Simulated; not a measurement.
GaN

```yaml
crystal:
  lattice:
    - [3.18280, 0.00000, 0.00000]
    - [-1.59140, 2.75639, 0.00000]
    - [0.00000, 0.00000, 5.18520]
  atoms:
    - { symbol: Ga, position: [0.66667, 0.33333, 0.49917] }
    - { symbol: Ga, position: [0.33333, 0.66667, 0.99917] }
    - { symbol: N, position: [0.66667, 0.33333, 0.87583] }
    - { symbol: N, position: [0.33333, 0.66667, 0.37583] }
```

Space group P6₃mc; a cell that goes back to a database of computed crystals (as listed there, or changed since), not necessarily the ambient phase.

The calculation used DFT PBEsol, scalar-relativistic, plane waves, PAW.

What can the converged valence pseudo-density and electron localisation function tell about the bonding?

Ga–N (1.95 Å): ρ is about 0.76 e/Å³ halfway; the ELF peaks at about 0.85 in the valence shell of N, 0.6 Å from its nucleus, and is about 0.50 at the midpoint.

Metal or insulator at this level of theory?

It is gapped, with a Kohn–Sham gap of 1.9 eV at the computed k-points (the band edges may lie off the mesh, which would make the gap smaller).

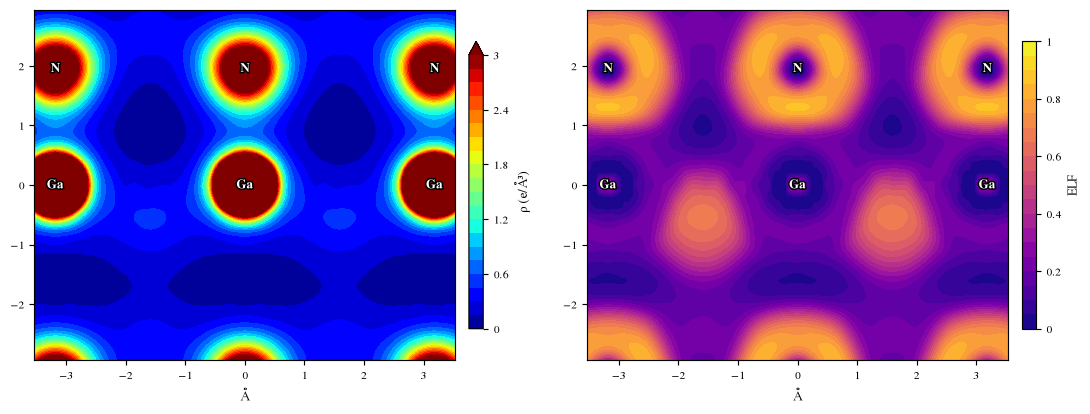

Computed valence pseudo-density and electron localisation function on the (010) plane of the conventional cell, in this order. Atoms just off the plane (Ga, 0.9 Å away and N, 0.9 Å away) can leave unmarked features too.

The PBEsol cell relaxation behind this (4 atoms in its input) took 2.3 s of wall time on 8 threads of AMD EPYC 9B14 (Zen 4), with a peak memory of 0.54 GiB. The command was `dft run input.yaml --threads 8 --pin off --max-ram 16384MiB --backend cpu --events-out ev --progress --plain --runs-dir out`. The host was shared, so the time is rough. The program was a development build.
